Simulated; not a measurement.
# SiO2: geometry relaxation (part 1 of 2)

- system: SiO2 (R32, 9 atoms in the cell)
- method: DFT r2SCAN, scalar-relativistic, plane waves, PAW, no spin polarisation

The structure derives from a Materials Project entry.

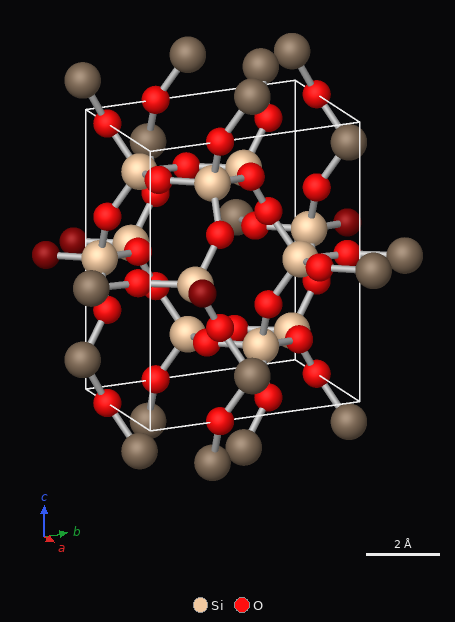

*The structure as given in the input (ball-and-stick view of the cell 3 times as large as that of the calculation, set on its symmetry axes, seen slightly off an axis; neighbours outside the cell are drawn fainter). An atom can appear more than once, as a periodic image.*

Near neighbours in the periodic cell (some may lie outside the picture): Si has 4 O at 1.61 to 1.62 Å; O has 2 Si at 1.61 to 1.62 Å.

**Results in brief**

| quantity | value |
| --- | --- |
| outcome | converged |
| space group (tolerance 0.01 Å) | R32 (155) |
| electrons treated | 48 |
| free energy | −5339.9399 eV |
| Fermi energy | 3.060 eV |
| gap on the k-point mesh | 6.36 eV |
| pressure | 0.01 GPa |
| final volume | 143.45 Å³ |
| largest force (length of the vector) at the end | under 0.001 eV/Å |
| final cell | a = 5.287 Å, b = 5.287 Å, c = 5.287 Å, α = 97.62°, β = 97.62°, γ = 97.62° |
| hardware | 2 threads of Arm Neoverse V2, 24 GiB of memory available, shared host |
| wall time | 75 s (CPU time 2.5 min) |
| peak memory | 0.64 GiB |

**Remarks**

The program warns: the exchange-correlation potential is rough where the density is thin.

**Input**
```yaml
crystal:
  lattice:
    - [3.9755720963, 2.29529762, 2.6165425814]
    - [-3.9755720963, 2.29529762, 2.6165425814]
    - [0.0, -4.59059524, 2.6165425814]
  atoms:
    - { symbol: Si, position: [0.71567092, 0.28432908, 0.5] }
    - { symbol: Si, position: [0.5, 0.71567092, 0.28432908] }
    - { symbol: Si, position: [0.28432908, 0.5, 0.71567092] }
    - { symbol: O, position: [0.30948823, 0.69051177, 0.5] }
    - { symbol: O, position: [0.5, 0.30948823, 0.69051177] }
    - { symbol: O, position: [0.69051177, 0.5, 0.30948823] }
    - { symbol: O, position: [0.0, 0.33351834, 0.66648167] }
    - { symbol: O, position: [0.66648167, 0.0, 0.33351834] }
    - { symbol: O, position: [0.33351834, 0.66648167, 0.0] }
basis:
  ecutwfc: 500
kpoints:
  mp_grid: { grid: [6, 6, 6] }
hamiltonian:
  xc: r2scan
scf:
  occupations: { method: gaussian, width: 0.02 }
output:
  forces: true
  stress: true
  eigenvalues: true
  write_density: true
  write_potential: true
  elf: true
  volumetric_format: npy
relax:
  adjacent_minimum: "off"
  f_tol: 0.005
  max_steps: 80
  cell: { stress_tol: 0.05 }
```

Run as:
```bash
dft run input.yaml --threads 2 --pin off --max-ram 5120MiB --backend cpu --events-out ev --progress --plain --runs-dir out
```

**Log**
```
Engine: dft, aarch64-unknown-linux-gnu
Pseudopotentials: kind: paw
Pseudopotential: Si, paw, valence charge 4, recommended cutoff 500 eV (meta_gga), Si.paw
Pseudopotential: O, paw, valence charge 6, recommended cutoff 500 eV (meta_gga), O.paw
Functional definition: r2SCAN
  parameter k0 = 0.174
  parameter k1 = 0.065
  parameter a1 = 4.9479
  exchange = r2scan_x(k0 = k0, k1 = k1, a1 = a1)
  correlation = r2scan_c
Crystal: 9 atoms, lattice volume = 143.258 Å³
Basis set: ecut = 500 eV, 3651 PW (Γ), exchange–correlation on 160×160×160 points (64 copies of the dense FFT grid, shifted against one another)
Bands: 33, of which v1, the nominal top of the filled ones, is band 24 counted from 1 (23 counted from 0)
Symmetry: 6 space group operations
Space group: R32 (ITA 155), of the structure as read, at distance tolerance 5.2e-5 Å
k-points: 32 of 216 (time reversal used)
Non-local potential: Si, projectors of the file, l = 0: 2, l = 1: 2, l = 2: 2
Non-local potential: O, projectors of the file, l = 0: 2, l = 1: 2, l = 2: 1
PAW form: soft (Blöchl's): semilocal exchange-correlation on the pseudo side does not see the compensation charge
PAW frozen core: Si, regenerated for the run's functional (the file was generated under x = pbe(κ = 0.804, μ = 0.2195149727645171), c = pbe(β = 0.06672455060314922))
PAW frozen core: O, regenerated for the run's functional (the file was generated under x = pbe(κ = 0.804, μ = 0.2195149727645171), c = pbe(β = 0.06672455060314922))
PAW one-centre angular grid: Si, 302 points (default); XC on 160 Gauss nodes
PAW one-centre angular grid: O, 302 points (default); XC on 160 Gauss nodes
Initial density: superposition of atomic densities (neutral atoms: chi_scale 0, normalization atom), corrected by the library's trained network
Initial wavefunctions: pseudopotential atomic-orbital guess
Functional: x = r2scan, c = r2scan; τ floored in thin density (d = 2e-4 eV/Å³)
SCF iter   1: F=—  HF=-5339.686760 eV  |F-HF|=—  |Δ(HF+E_count)|=         —  Δρ=6.45e-3  dr2=6.29e-2  dr2_τ=7.91e-1  ethr=1.77e-3  ⟨swp⟩=7.8  Hψ=5733  notcnv=0  defer=4
preconditioner: auto → Resta (q_TF=auto, 2.274 Å⁻¹)  ε∞=2.5  [insulator: Δε(μ)=6.425 eV  Ē_g=17.836 eV  σ=0.020 eV  W_gap=1.00  n_scr=24 (ndim 8)  ℏωp=21.5 eV  f_vac=0.296  D(μ)=0.00/eV (n_scr^D=0)  ε∞_Penn≈2.5]
SCF iter   2: F=—  HF=-5339.940603 eV  |F-HF|=—  |Δ(HF+E_count)|=   2.54e-1  Δρ=4.20e-3  dr2=1.73e-2  dr2_τ=1.39e-3  ethr=1.31e-4  ⟨swp⟩=3.1  Hψ=2471  notcnv=0  defer=94
SCF iter   3: F=—  HF=-5339.939521 eV  |F-HF|=—  |Δ(HF+E_count)|=   1.08e-3  Δρ=7.64e-4  dr2=7.00e-4  dr2_τ=2.11e-4  ethr=3.59e-5  ⟨swp⟩=2.1  Hψ=1735  notcnv=0  defer=94
SCF iter   4: F=—  HF=-5339.939547 eV  |F-HF|=—  |Δ(HF+E_count)|=   2.62e-5  Δρ=2.97e-4  dr2=7.82e-5  dr2_τ=1.38e-5  ethr=1.46e-6  ⟨swp⟩=2.0  Hψ=1840  notcnv=0  defer=94
SCF iter   5: F=—  HF=-5339.939545 eV  |F-HF|=—  |Δ(HF+E_count)|=   1.74e-6  Δρ=8.60e-5  dr2=6.97e-6  dr2_τ=8.16e-7  ethr=1.63e-7  ⟨swp⟩=2.0  Hψ=1538  notcnv=0  defer=94
SCF iter   6: F=—  HF=-5339.939554 eV  |F-HF|=—  |Δ(HF+E_count)|=   8.80e-6  Δρ=2.78e-5  dr2=1.35e-6  dr2_τ=5.59e-8  ethr=1.45e-8  ⟨swp⟩=2.0  Hψ=1511  notcnv=0  defer=94
SCF iter   7: F=-5339.939555 eV  HF=-5339.939555 eV  |F-HF|=9.20e-8  |Δ(HF+E_count)|=   9.23e-7  Δρ=6.25e-6  dr2=7.84e-8  dr2_τ=5.05e-9  ethr=2.08e-10  ⟨swp⟩=14.6  Hψ=8788  notcnv=0
SCF 1 converged in 7 iterations: F = -5339.939555 eV  dr2 = 7.84e-8
  greatest PAW one-centre occupation: 0.870 electrons in one spin orbital (limit 2), on the O atom at site 5 (counted from 0), in its partial waves of l = 0
relax step   1: F+E_penalty+E_count = -5339.93955513 eV  Δ(F+E_penalty+E_count) = +0.000e0 eV  max|allowed force component| = 9.701e-2 eV/Å  Δτ_max = 0.0000 Å  P = +0.025 GPa  Ω = 143.258 Å³  (7 SCF iters, dr2 threshold 1.00e-7 eV, accepted)
Crystal: 9 atoms, lattice volume = 143.306 Å³
Initial density: handed on by an earlier stage of this run
Initial wavefunctions: those handed on with the density
iter 1 solved again at ethr=3.47e-8 eV; its pass at ethr=3.10e-3 eV (dr2=1.67e-5 eV) is discarded
SCF iter   1: F=—  HF=-5339.939701 eV  |F-HF|=—  |Δ(HF+E_count)|=         —  Δρ=1.26e-4  dr2=1.52e-5  dr2_τ=9.01e-5  ethr=3.47e-8  ⟨swp⟩=2.9  Hψ=5184  notcnv=0
preconditioner: auto → Resta (q_TF=auto, 2.274 Å⁻¹)  ε∞=2.5  [insulator: Δε(μ)=6.365 eV  Ē_g=17.756 eV  σ=0.020 eV  W_gap=1.00  n_scr=24 (ndim 8)  ℏωp=21.5 eV  f_vac=0.295  D(μ)=0.00/eV (n_scr^D=0)  ε∞_Penn≈2.5]
SCF iter   2: F=—  HF=-5339.939719 eV  |F-HF|=—  |Δ(HF+E_count)|=   1.82e-5  Δρ=6.97e-5  dr2=4.61e-6  dr2_τ=3.19e-7  ethr=3.18e-8  ⟨swp⟩=2.0  Hψ=1806  notcnv=0
SCF iter   3: F=—  HF=-5339.939720 eV  |F-HF|=—  |Δ(HF+E_count)|=   6.42e-7  Δρ=2.32e-5  dr2=6.11e-7  dr2_τ=1.17e-7  ethr=9.61e-9  ⟨swp⟩=2.7  Hψ=1862  notcnv=0
SCF iter   4: F=-5339.939720 eV  HF=-5339.939720 eV  |F-HF|=4.31e-8  |Δ(HF+E_count)|=   4.03e-8  Δρ=5.75e-6  dr2=4.29e-8  dr2_τ=1.96e-9  ethr=1.23e-9  ⟨swp⟩=12.2  Hψ=8359  notcnv=0
SCF 2 converged in 4 iterations: F = -5339.939720 eV  dr2 = 4.29e-8
relax step   2: F+E_penalty+E_count = -5339.93972018 eV  Δ(F+E_penalty+E_count) = -1.650e-4 eV  max|allowed force component| = 5.577e-2 eV/Å  Δτ_max = 0.0009 Å  P = +0.017 GPa  Ω = 143.306 Å³  energy of the carried Pulay correction = -1.565e-5 eV  (4 SCF iters, dr2 threshold 5.88e-7 eV, accepted)
Crystal: 9 atoms, lattice volume = 143.410 Å³
Basis set: ecut = 500 eV, 3663 PW (Γ), exchange–correlation on 160×160×160 points (64 copies of the dense FFT grid, shifted against one another)
iter 1 solved again at ethr=1.15e-7 eV; its pass at ethr=3.10e-3 eV (dr2=5.50e-5 eV) is discarded
SCF iter   1: F=—  HF=-5339.939717 eV  |F-HF|=—  |Δ(HF+E_count)|=         —  Δρ=2.30e-4  dr2=5.30e-5  dr2_τ=4.41e-4  ethr=1.15e-7  ⟨swp⟩=3.1  Hψ=5245  notcnv=0
preconditioner: auto → Resta (q_TF=auto, 2.273 Å⁻¹)  ε∞=2.5  [insulator: Δε(μ)=6.361 eV  Ē_g=17.752 eV  σ=0.020 eV  W_gap=1.00  n_scr=24 (ndim 8)  ℏωp=21.5 eV  f_vac=0.296  D(μ)=0.00/eV (n_scr^D=0)  ε∞_Penn≈2.5]
SCF iter   2: F=—  HF=-5339.939804 eV  |F-HF|=—  |Δ(HF+E_count)|=   8.61e-5  Δρ=1.33e-4  dr2=1.67e-5  dr2_τ=1.14e-6  ethr=1.10e-7  ⟨swp⟩=2.1  Hψ=2098  notcnv=0
SCF iter   3: F=—  HF=-5339.939805 eV  |F-HF|=—  |Δ(HF+E_count)|=   1.95e-6  Δρ=4.60e-5  dr2=2.23e-6  dr2_τ=4.71e-7  ethr=3.48e-8  ⟨swp⟩=3.0  Hψ=1895  notcnv=0
SCF iter   4: F=-5339.939806 eV  HF=-5339.939805 eV  |F-HF|=1.15e-7  |Δ(HF+E_count)|=   4.09e-8  Δρ=1.22e-5  dr2=1.74e-7  dr2_τ=1.00e-8  ethr=4.05e-10  ⟨swp⟩=9.8  Hψ=8527  notcnv=0
SCF 3 converged in 4 iterations: F = -5339.939806 eV  dr2 = 1.74e-7
relax step   3: F+E_penalty+E_count = -5339.93980554 eV  Δ(F+E_penalty+E_count) = -8.536e-5 eV  max|allowed force component| = 6.255e-3 eV/Å  Δτ_max = 0.0017 Å  P = -0.001 GPa  Ω = 143.410 Å³  energy of the carried Pulay correction = -4.907e-5 eV  (4 SCF iters, dr2 threshold 1.94e-7 eV, accepted)
Crystal: 9 atoms, lattice volume = 143.447 Å³
iter 1 solved again at ethr=1.44e-8 eV; its pass at ethr=3.10e-3 eV (dr2=6.89e-6 eV) is discarded
SCF iter   1: F=—  HF=-5339.939790 eV  |F-HF|=—  |Δ(HF+E_count)|=         —  Δρ=8.73e-5  dr2=8.49e-6  dr2_τ=1.52e-4  ethr=1.44e-8  ⟨swp⟩=3.1  Hψ=5054  notcnv=0
preconditioner: auto → Resta (q_TF=auto, 2.273 Å⁻¹)  ε∞=2.5  [insulator: Δε(μ)=6.363 eV  Ē_g=17.755 eV  σ=0.020 eV  W_gap=1.00  n_scr=24 (ndim 8)  ℏωp=21.5 eV  f_vac=0.296  D(μ)=0.00/eV (n_scr^D=0)  ε∞_Penn≈2.5]
SCF iter   2: F=—  HF=-5339.939805 eV  |F-HF|=—  |Δ(HF+E_count)|=   1.52e-5  Δρ=5.15e-5  dr2=3.00e-6  dr2_τ=1.26e-7  ethr=1.44e-8  ⟨swp⟩=2.0  Hψ=1853  notcnv=0
SCF iter   3: F=—  HF=-5339.939802 eV  |F-HF|=—  |Δ(HF+E_count)|=   3.05e-6  Δρ=1.81e-5  dr2=2.97e-7  dr2_τ=5.41e-8  ethr=6.24e-9  ⟨swp⟩=2.0  Hψ=1658  notcnv=0
SCF iter   4: F=—  HF=-5339.939802 eV  |F-HF|=—  |Δ(HF+E_count)|=   1.57e-9  Δρ=7.09e-6  dr2=4.28e-8  dr2_τ=3.02e-9  ethr=6.19e-10  ⟨swp⟩=2.6  Hψ=1766  notcnv=0
SCF iter   5: F=—  HF=-5339.939802 eV  |F-HF|=—  |Δ(HF+E_count)|=   2.77e-8  Δρ=4.43e-6  dr2=2.53e-8  dr2_τ=2.50e-9  ethr=8.91e-11  ⟨swp⟩=2.0  Hψ=1789  notcnv=0
SCF iter   6: F=-5339.939802 eV  HF=-5339.939802 eV  |F-HF|=1.05e-9  |Δ(HF+E_count)|=   2.96e-9  Δρ=1.34e-6  dr2=2.37e-9  dr2_τ=4.99e-11  ethr=5.09e-12  ⟨swp⟩=6.7  Hψ=6521  notcnv=0
SCF 4 converged in 6 iterations: F = -5339.939802 eV  dr2 = 2.37e-9
relax step   4: F+E_penalty+E_count = -5339.93980190 eV  Δ(F+E_penalty+E_count) = +3.636e-6 eV  max|allowed force component| = 4.656e-4 eV/Å  Δτ_max = 0.0010 Å  P = +0.006 GPa  Ω = 143.447 Å³  energy of the carried Pulay correction = -6.085e-5 eV  (6 SCF iters, dr2 threshold 2.45e-9 eV, accepted)
Initial wavefunctions: pseudopotential atomic-orbital guess (no wavefunctions were taken with the density)
iter 1 solved again at ethr=3.18e-7 eV; its pass at ethr=3.10e-3 eV (dr2=1.52e-4 eV) is discarded
SCF iter   1: F=—  HF=-5339.938876 eV  |F-HF|=—  |Δ(HF+E_count)|=         —  Δρ=8.02e-5  dr2=2.80e-7  dr2_τ=9.22e-9  ethr=3.18e-7  ⟨swp⟩=3.6  Hψ=8735  notcnv=0
preconditioner: auto → Resta (q_TF=auto, 2.273 Å⁻¹)  ε∞=2.5  [insulator: Δε(μ)=6.377 eV  Ē_g=17.763 eV  σ=0.020 eV  W_gap=1.00  n_scr=24 (ndim 8)  ℏωp=21.5 eV  f_vac=0.296  D(μ)=0.00/eV (n_scr^D=0)  ε∞_Penn≈2.5]
SCF iter   2: F=—  HF=-5339.939829 eV  |F-HF|=—  |Δ(HF+E_count)|=   9.53e-4  Δρ=4.03e-5  dr2=5.47e-8  dr2_τ=1.61e-6  ethr=5.83e-10  ⟨swp⟩=3.1  Hψ=2686  notcnv=0
SCF iter   3: F=—  HF=-5339.939860 eV  |F-HF|=—  |Δ(HF+E_count)|=   3.14e-5  Δρ=1.67e-5  dr2=1.20e-8  dr2_τ=2.77e-7  ethr=1.14e-10  ⟨swp⟩=3.0  Hψ=2433  notcnv=0
SCF iter   4: F=—  HF=-5339.939862 eV  |F-HF|=—  |Δ(HF+E_count)|=   1.95e-6  Δρ=2.09e-6  dr2=2.07e-9  dr2_τ=3.55e-9  ethr=2.49e-11  ⟨swp⟩=3.0  Hψ=2111  notcnv=0
SCF iter   5: F=—  HF=-5339.939862 eV  |F-HF|=—  |Δ(HF+E_count)|=   1.00e-8  Δρ=2.61e-7  dr2=3.57e-10  dr2_τ=7.28e-12  ethr=4.32e-12  ⟨swp⟩=2.0  Hψ=1637  notcnv=0
SCF iter   6: F=-5339.939862 eV  HF=-5339.939862 eV  |F-HF|=2.14e-10  |Δ(HF+E_count)|=   1.54e-9  Δρ=1.57e-7  dr2=6.97e-11  dr2_τ=3.11e-12  ethr=1.00e-12  ⟨swp⟩=8.2  Hψ=5461  notcnv=0
SCF 5 converged in 6 iterations: F = -5339.939862 eV  dr2 = 6.97e-11
relax step   5: F+E_penalty+E_count = -5339.93986213 eV  Δ(F+E_penalty+E_count) = -6.023e-5 eV  max|allowed force component| = 4.612e-4 eV/Å  Δτ_max = 0.0000 Å  P = +0.005 GPa  Ω = 143.447 Å³  stress off target by 6.92e-3 GPa  SCF on the basis re-selected at this cell (its energy is not comparable with the rows above)  (6 SCF iters)
```

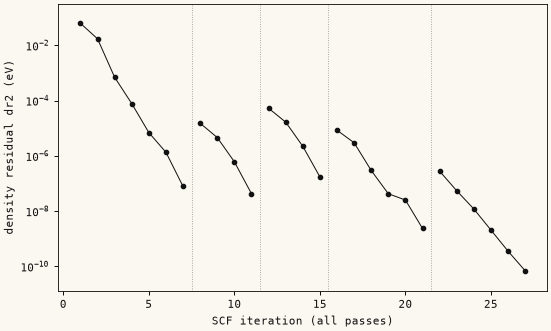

*Convergence of the self-consistent field: density residual dr2 against the SCF iteration. The dotted lines part the SCF passes of the relaxation: geometry steps, rejected trials and re-solves on a re-selected basis.*

The 5 passes take 4 to 7 iterations each, 27 in all.

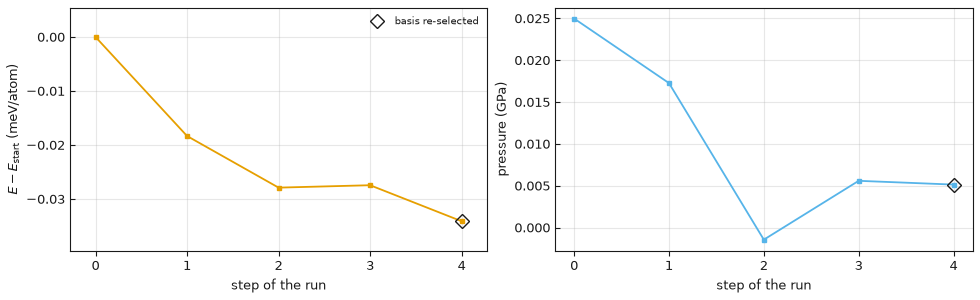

*Progress of the relaxation, step by step (the first geometry is step 0 here and step 1 in the log).*

After 3 geometry steps the energy has fallen by next to nothing (0.0 meV per atom). Largest force component: 0.097 eV/Å at the start, 0.00046 eV/Å at the end. The pressure goes from 0.02 to 0.01 GPa. No atom moves by more than 0.005 Å relative to the cell. A last SCF at the same geometry on a re-selected plane-wave basis shifts the energy by next to nothing (0.0 meV per atom).
